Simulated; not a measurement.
## Electronic structure of LiNbO3 in real space

```yaml
crystal:
  lattice:
    - [-2.57917, 4.46726, 0.00000]
    - [5.15834, 0.00000, 0.00000]
    - [0.00000, 0.00000, -14.20820]
  atoms:
    - { symbol: Li, position: [0.66667, 0.33333, 0.95433] }
    - { symbol: Li, position: [0.00000, 0.00000, 0.62100] }
    - { symbol: Li, position: [0.33333, 0.66667, 0.28767] }
    - { symbol: Li, position: [0.66667, 0.33333, 0.71233] }
    - { symbol: Li, position: [0.00000, 0.00000, 0.37900] }
    - { symbol: Li, position: [0.33333, 0.66667, 0.04567] }
    - { symbol: Nb, position: [0.00000, 0.00000, 0.85430] }
    - { symbol: Nb, position: [0.33333, 0.66667, 0.52097] }
    - { symbol: Nb, position: [0.66667, 0.33333, 0.18763] }
    - { symbol: Nb, position: [0.33333, 0.66667, 0.81237] }
    - { symbol: Nb, position: [0.66667, 0.33333, 0.47903] }
    - { symbol: Nb, position: [0.00000, 0.00000, 0.14570] }
    - { symbol: O, position: [0.01300, 0.30800, 0.76200] }
    - { symbol: O, position: [0.34633, 0.97467, 0.42867] }
    - { symbol: O, position: [0.67967, 0.64133, 0.09533] }
    - { symbol: O, position: [0.29500, 0.98700, 0.76200] }
    - { symbol: O, position: [0.62833, 0.65367, 0.42867] }
    - { symbol: O, position: [0.96167, 0.32033, 0.09533] }
    - { symbol: O, position: [0.69200, 0.70500, 0.76200] }
    - { symbol: O, position: [0.02533, 0.37167, 0.42867] }
    - { symbol: O, position: [0.35867, 0.03833, 0.09533] }
    - { symbol: O, position: [0.32033, 0.35867, 0.90467] }
    - { symbol: O, position: [0.65367, 0.02533, 0.57133] }
    - { symbol: O, position: [0.98700, 0.69200, 0.23800] }
    - { symbol: O, position: [0.03833, 0.67967, 0.90467] }
    - { symbol: O, position: [0.37167, 0.34633, 0.57133] }
    - { symbol: O, position: [0.70500, 0.01300, 0.23800] }
    - { symbol: O, position: [0.64133, 0.96167, 0.90467] }
    - { symbol: O, position: [0.97467, 0.62833, 0.57133] }
    - { symbol: O, position: [0.30800, 0.29500, 0.23800] }
```

Space group R-3; not relaxed (largest force 1.3 eV/Å); computed pressure about 9 GPa in this cell.

Computed with DFT, PAW plane waves, r2SCAN.

In a PAW calculation such maps are meaningful between the atoms, not at the nuclei.

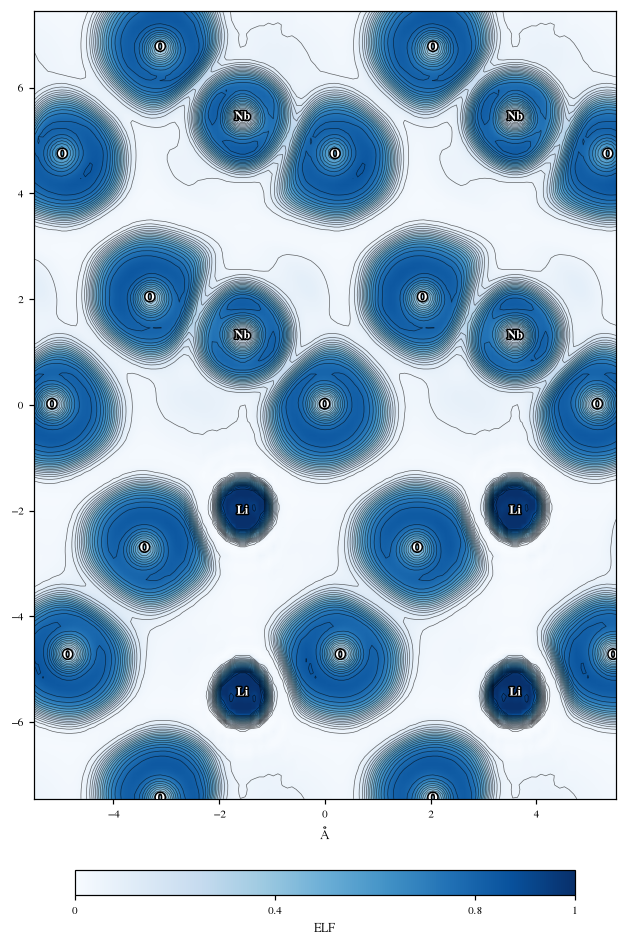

Figure 1. ELF on the (100) plane of the conventional cell.

Q: Read the bonding off the picture.

A: Atoms in the plane: Li, Nb and O. Nb–O (1.90 Å): the ELF peaks at about 0.80 in the valence shell of O, 0.6 Å from its nucleus, and drops to about 0.30 between the two atoms (no shared electron pair shows on this line). Li–O (1.98 Å): the ELF peaks at about 0.85 in the valence shell of O, 0.6 Å from its nucleus, and falls to about 0 next to Li; a largely ionic contact. Nb–O (2.04 Å): the ELF peaks at about 0.80 in the valence shell of O, 0.6 Å from its nucleus, and drops to about 0.20 between the two atoms: no shared electron pair shows on this line. The features right at Li and Nb lie inside the PAW spheres, where the map follows smoothed inner orbitals and isn't to be read closely.

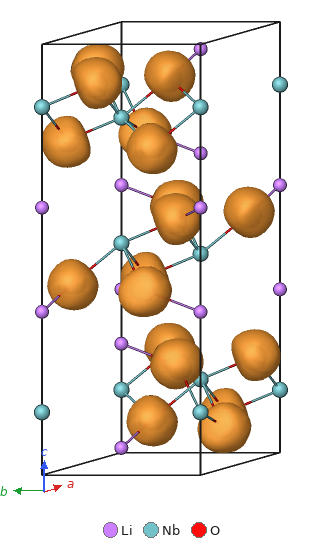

Figure 2. Isosurface of the electron localisation function at 0.75 (orange), seen at an oblique angle. Core shells are left out. Sticks mark near contacts.

Q: Where are the electrons localised?

A: At this value the surface marks out 18 regions wrapped around O (the valence shell of each), counted in one cell of 30 atoms. Any copies at cell faces, edges or corners count once.

Q: Does the calculation make it a metal, or give it a gap?

A: It is gapped, with a Kohn–Sham gap of 4.3 eV at the computed k-points, an upper bound to the gap of this method.

Q: How much charge does the calculation move between the atoms?

A: Electrons move from Li and Nb towards O. Bader charges: Li +0.92, Nb +2.84 and O −1.25 e.

Cost: the run behind this (10 atoms in its input) took 2.1 min (wall time) on one thread (processor not recorded). The program was a development build.
